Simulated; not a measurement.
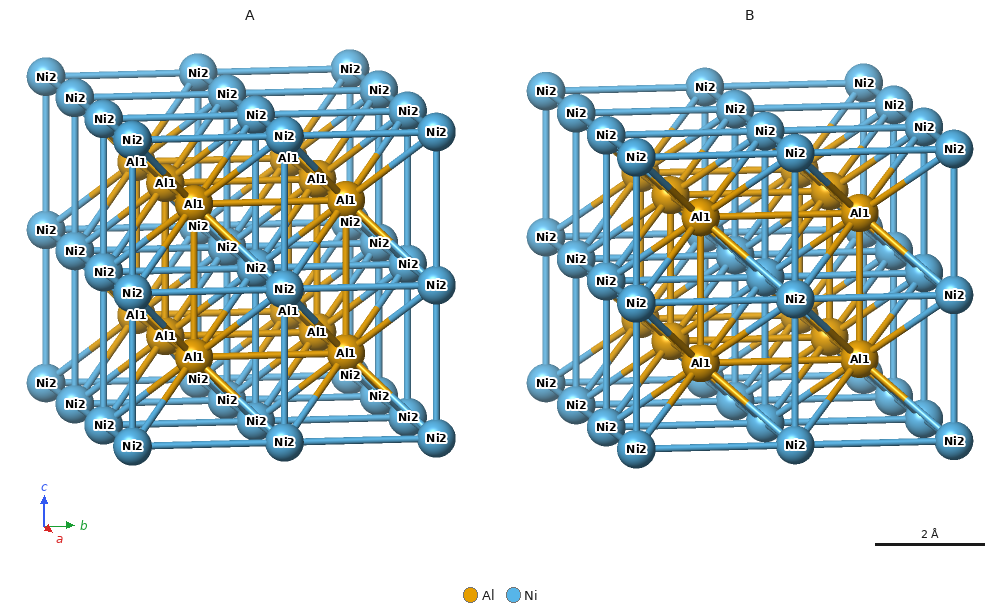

Two geometries of crystalline AlNi (set up in Pm-3m): one is the relaxed structure, the other was perturbed away from it. Style: ball-and-stick. Shown: the cell of the calculation, repeated 3 × 2 × 2 with one cell outlined, slightly off an axis.

Method: DFT PBEsol, scalar-relativistic, plane waves, PAW. Settings: plane-wave cutoff 420 eV; k-point mesh 18 × 18 × 18; occupations gaussian; smearing width 0.1 eV; no spin polarisation.

**Which one is perturbed?**

Structure B is the perturbed one. Biaxial strain in the a–b plane, +4.5 %, is applied. The c axis and the atoms are relaxed. Energy change: +28.5 meV per atom. Pressure: 0.0 GPa before, −5.8 GPa after. The principal stresses (compression positive) are 0.0 GPa along c and −8.6 GPa across it. It is metallic before and after. Cell: a = b 2.862 → 2.991 Å (+4.5 %), c 2.862 → 2.727 Å (−4.7 %). Volume +4.0 %. The atoms keep their places relative to the cell (all moves are under 0.005 Å). Among the bonded contacts that change: Al–Al 2.862 → 2.727 to 2.991 Å, Ni–Ni 2.862 → 2.727 to 2.991 Å, Al–Ni 2.479 → 2.516 Å. The space group (tolerance 0.01 Å) goes from Pm-3m (No. 221) to P4/mmm (No. 123).

Wall-clock times with 2 atoms in the input, where recorded: PBEsol single point, 3.2 s; PBEsol cell relaxation, 45 s. They ran on one thread of Arm Neoverse V2. Each time covers all that its run computed. The hosts were shared, so the times are rough. The program was a development build.
